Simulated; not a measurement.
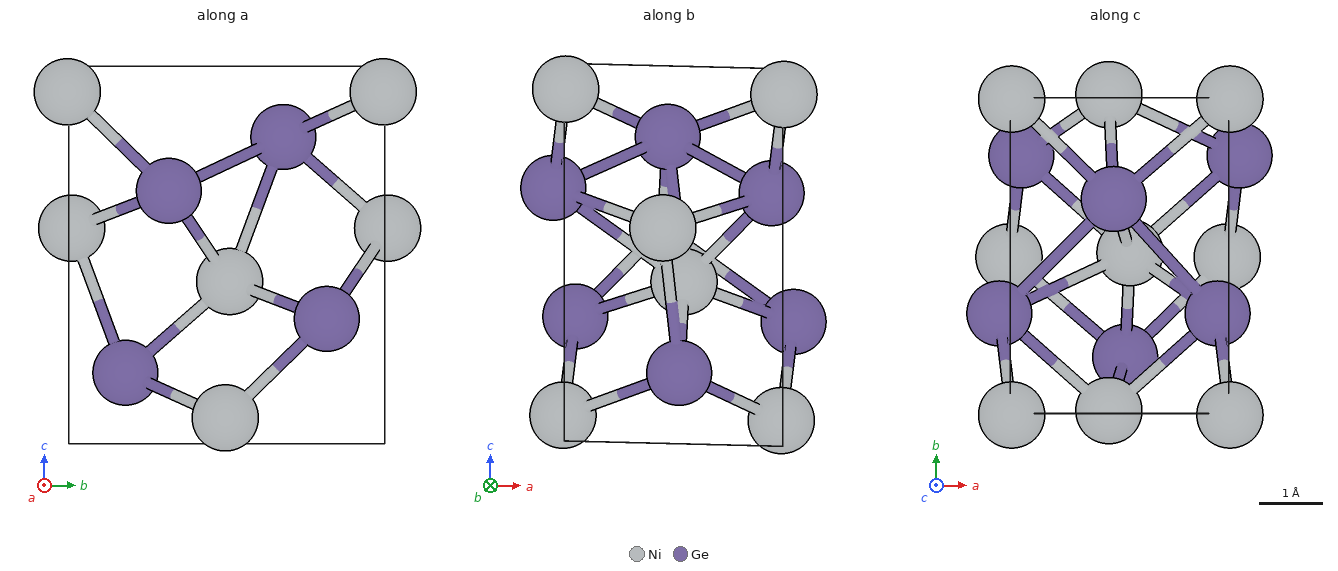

Structure drawing (ball-and-stick), viewed along the a axis, along the b axis and along the c axis. The conventional unit cell is outlined; an atom on or near a face, edge or corner is repeated at each equivalent position.

Q: What composition does the cell have?

A: NiGe. The cell holds 4 Ni, 4 Ge, counting shared atoms by their share.

Q: What lattice type does the structure have?

A: Primitive monoclinic.

Q: Space group?

A: P2_1 (No. 4), with Ni on 2a, Ni on 2a, Ge on 2a and Ge on 2a.

Q: In how many dimensions do the bonds extend?

A: The bonds build a three-dimensional framework.

The structure was taken from a structure as deposited in the Crystallography Open Database. The cell was then strained or its atoms displaced on purpose. An electronic-structure calculation with the program was run on it.

At this level of theory the cell isn't at rest (compressed, at 8 GPa and force components up to 1.5 eV/Å), so its distances can differ from those at equilibrium, the more so the softer the solid.

Cost: the PBE single point behind this (8 atoms in its input) took 2.1 min on one thread of Arm Neoverse V1, with a peak memory of 0.89 GiB. The command was `dft run input.yaml --threads 1 --pin off --max-ram 2560MiB --backend cpu --events-out ev --progress --plain --runs-dir out`. The host was shared, and the program was a development build.
